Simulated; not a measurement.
Ge2Mo. A set of calculations on one system.

Space group I4/mmm; the calculation finds a residual pressure of about 4 GPa at this fixed cell. The cell comes from a database of computed structures, not from a measurement.

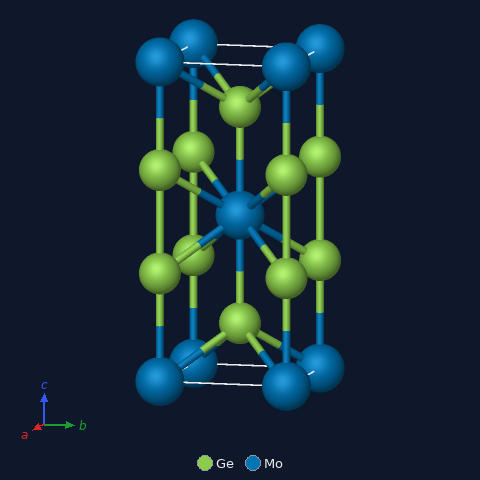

The conventional cell.

The calculation's input:

```
crystal:
  lattice:
    - [0.0, -3.3201929288, 0.0]
    - [3.3201929288, 0.0, 0.0]
    - [-1.6600964644, 1.6600964644, 4.0931896642]
  atoms:
    - { symbol: Ge, position: [0.66167429, 0.66167429, 0.32334858] }
    - { symbol: Ge, position: [0.33832571, 0.33832571, 0.67665142] }
    - { symbol: Mo, position: [0.0, 0.0, 0.0] }
basis:
  ecutwfc: 420
  fft_grid_basis: typed
kpoints:
  mp_grid: { grid: [12, 12, 12] }
hamiltonian:
  xc: pbe
  pseudopotentials: { kind: paw }
scf:
  occupations: { method: gaussian, width: 0.05 }
output:
  forces: true
  stress: true
  eigenvalues: true
  bader: true
  write_density: true
  volumetric_format: npy
  elf: true
```

Run with:

```sh
dft run input.yaml --threads 1 --pin off --max-ram 2560MiB --backend cpu --events-out ev --progress --plain --runs-dir out
```

The picture shows the conventional cell (a = 3.32 Å, b = 3.32 Å, c = 8.19 Å, α = 90.00°, β = 90.00°, γ = 90.00°).

The calculation used DFT PBE, scalar-relativistic, plane waves, PAW.

Core electrons are frozen (PAW), so the maps are meaningful between the atoms, not at the nuclei.

Part 1: Bonding charge

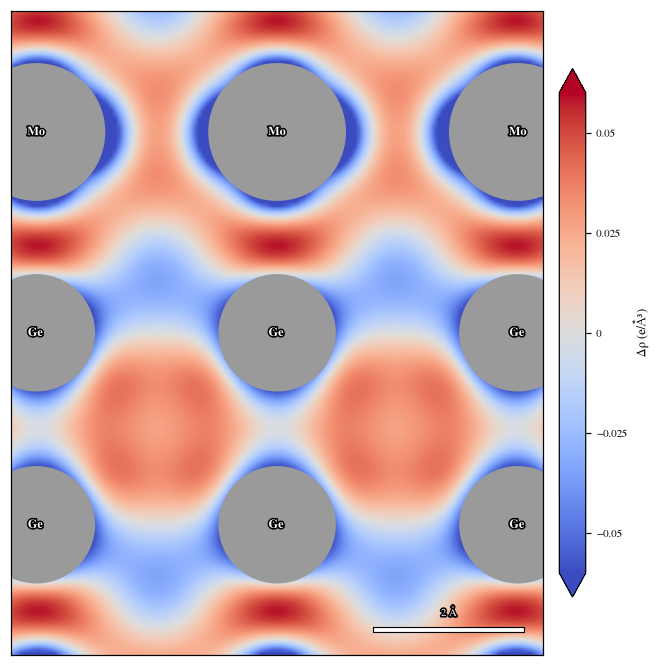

Bonding charge density, ρ(crystal) − Σ ρ(neutral atoms): a map on the (010) plane of the conventional cell, with grey discs over the atomic cores. Cores are masked to 0.8 Å (Ge) and 1.0 Å (Mo).

**What does the deformation density say about the bonding?**

Ge–Ge (2.65 Å): Δρ is about zero at the midpoint.
Ge–Mo (2.70 Å): Δρ is +0.06 e/Å³ at the midpoint.
Mo–Mo (3.32 Å): Δρ is +0.03 e/Å³ at the midpoint.
Over the whole cell, outside the masked cores, the largest gain, 0.06 e/Å³, lies 1.3 Å from a germanium nucleus and 1.4 Å from a molybdenum one, and the largest loss lies at the edge of the masked core of Mo.
In all about 0.25 e an atom is rearranged against the free atoms.
Bader charges: Ge −0.15 and Mo +0.30 e. Among metals such charges hang on how the charge between the atoms is shared out.

Part 2: States by energy

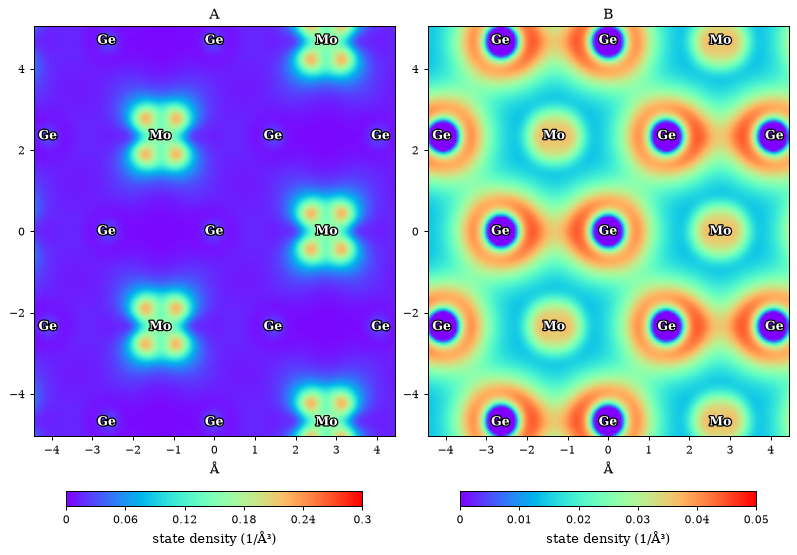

Ge2Mo: densities of the states in two energy windows, on the (110) plane of the conventional cell.

**The windows, about the Fermi level, are −9.0 to −4.5 eV and −1.2 to 0.0 eV. Which panel shows which?**

Panel A: −1.2 to 0.0 eV, the filled states just under the Fermi level, mainly Mo 4d (75 %) and Ge 4p (20 %).
Panel B: −9.0 to −4.5 eV, the middle third of the occupied valence band, mainly Ge 4p (50 %), Ge 4s (25 %) and Mo 4d (20 %).
The characters are Löwdin shares on a minimal set of atomic orbitals. At the bottom of an sp band the diffuse p orbitals of such a set take a share of s-like charge between the atoms, so the p share there is overstated.

Part 3: Moving an atom

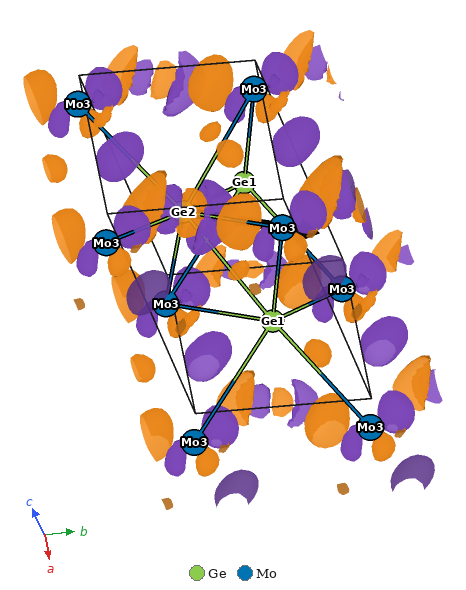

Ge2 was moved by 0.15 Å roughly along [0 1 0] in the axes of the cell drawn (arrow, not to scale). Change of the density less the rigid motion of the neutral atom's own density: orange surfaces at +0.01 and purple ones at −0.01 e/Å³, in the cell of the calculation (origin moved) seen at an oblique angle.

**How do the electrons respond beyond following the atom?**

About 0.08 e is rearranged in the cell. Outside the cores the largest gain lies at the edge of the masked core of Ge, and the largest loss lies there too, on other sides.

**How much does the computed force on the atom change?**

The force on it changes by 1.00 eV/Å along the move, against it: a stiffness of about 6.7 eV/Å² for this sublattice shift.

Part 4: Change of volume

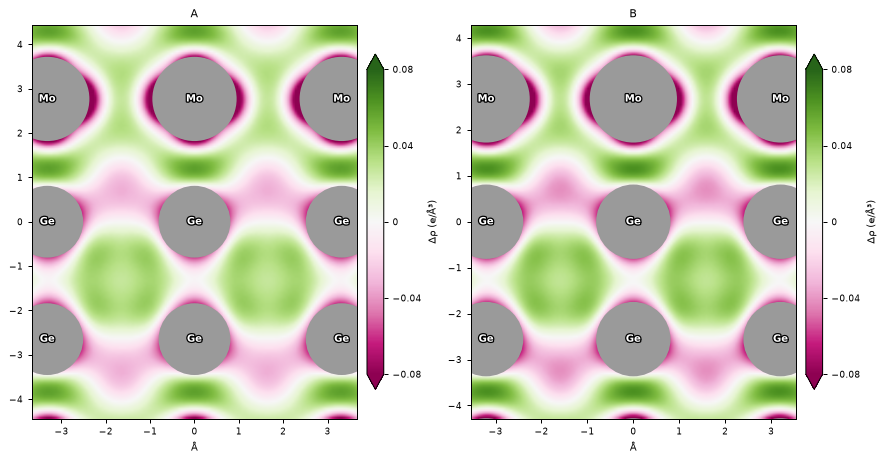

Ge2Mo: deformation density on the (100) plane of the conventional cell at two volumes, with the same fractional coordinates and one colour scale. Grey discs cover the cores. Panel B has 90 % of the volume of panel A.

**What changes between the database cell and the scaled one?**

From A to B, Ge–Ge goes from 2.65 to 2.56 Å, and Δρ at its midpoint from −0.002 to 0.000 e/Å³. From A to B, Ge–Mo goes from 2.70 to 2.60 Å, and Δρ at its midpoint from +0.059 to +0.064 e/Å³. From A to B, Mo–Mo goes from 3.32 to 3.21 Å, and Δρ at its midpoint stays at +0.03 e/Å³. The pressure is 4 GPa in A and 28 GPa in B. The rearranged charge is 0.25 e an atom in A and 0.24 e in B. The scaled cell isn't relaxed: forces reach 0.5 eV/Å.

Part 5: Putting it together

The two pressures give a mean stiffness −ΔP/Δln V of about 232 GPa over this range, with the atoms held at their fractional positions.

Time and hardware: 4 timed runs behind this (inputs of 3 atoms) took 16 s to 3.2 min of wall time each, on one thread of Arm Neoverse N1. The hosts were shared, and the program was a development build.
